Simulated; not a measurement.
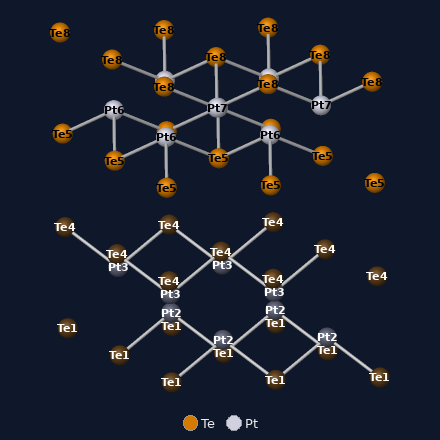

The system is a bilayer of two TePt sheets, the upper one turned by 180 degrees about the normal (8 atoms in the cell); the picture shows the structure at the first grid point; the lower layer is drawn fainter. The upper layer of a bilayer is slid over the lower one; relaxed at each slide: nothing; the origin of the map has Te5 above Te4; the distance between the facing planes is held at 3.73 Å. Places are given modulo a cell vector. The map is drawn in real space over the plane of the slide. The scan uses a 6 × 6 grid; 7 points were computed and 29 follow by symmetry. All energies are given in meV/Å² relative to the lowest grid point. At a held distance the lowest stacking need not be the one that binds best once the distance relaxes. Computed with DFT PBE+D3(BJ), scalar-relativistic, plane waves, PAW. Settings: cutoff 420 eV, k-mesh 9×9×1, gaussian smearing 0.1 eV, no spin polarisation.

Its coordinates:

```
CELL_PARAMETERS angstrom
3.94260 0.00000 0.00000
-1.97130 3.41439 0.00000
0.00000 0.00000 25.57232
ATOMIC_POSITIONS crystal
Te 0.00000 0.00000 0.17597
Pt 0.66666 0.33332 0.22560
Pt 0.33334 0.66668 0.28418
Te 0.00000 0.00000 0.33381
Te 0.00000 0.00000 0.47967
Pt 0.33334 0.66668 0.52929
Pt 0.66666 0.33332 0.58787
Te 0.00000 0.00000 0.63750
```

Range: slide of the upper layer along the first cell vector from 0.000 to 0.833; slide of the upper layer along the second cell vector from 0.000 to 0.833.

> Predict the map.

The lowest grid point is at (0/6, 3/6) of the cell vectors; the map holds 3 wells of about this depth. The highest grid point, (0/6, 0/6) of the cell vectors, lies 1.12 meV/Å² above the lowest. On the interpolated surface the easiest way out of the lowest well to a well of about the same depth near (3/6, 3/6) of the cell vectors passes a barrier of about 0.021 meV/Å². Facing atoms of the upper layer at the lowest point: Te above a bridge; at the highest: Te above Te, the Pt behind them above Pt.

```csv
"second ↓, first →",0/6,1/6,2/6,3/6,4/6,5/6
5/6,0.74,0.25,0.02,0.02,0.25,0.74
4/6,0.11,0.02,0.04,0.02,0.11,0.25
3/6,0.00,0.02,0.02,0.00,0.02,0.02
2/6,0.11,0.25,0.11,0.02,0.04,0.02
1/6,0.74,0.74,0.25,0.02,0.02,0.25
0/6,1.12,0.74,0.11,0.00,0.11,0.74
```

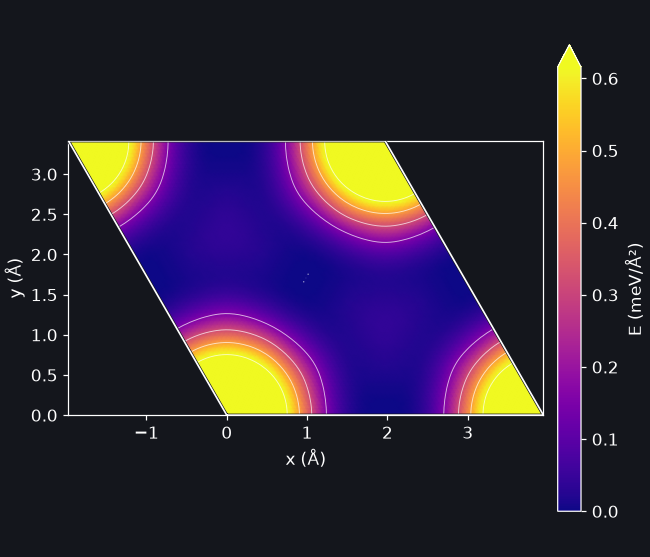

The picture shows a smooth colour map with a few white contour lines, the outline of one cell of the plane, one colour for all values above the top of the scale. Between grid points the surface is interpolated.

Time for the 7 points that were run: 9.7 min on 1 thread of Arm Neoverse V1, on a shared host.

PAW datasets: the set soft_1.
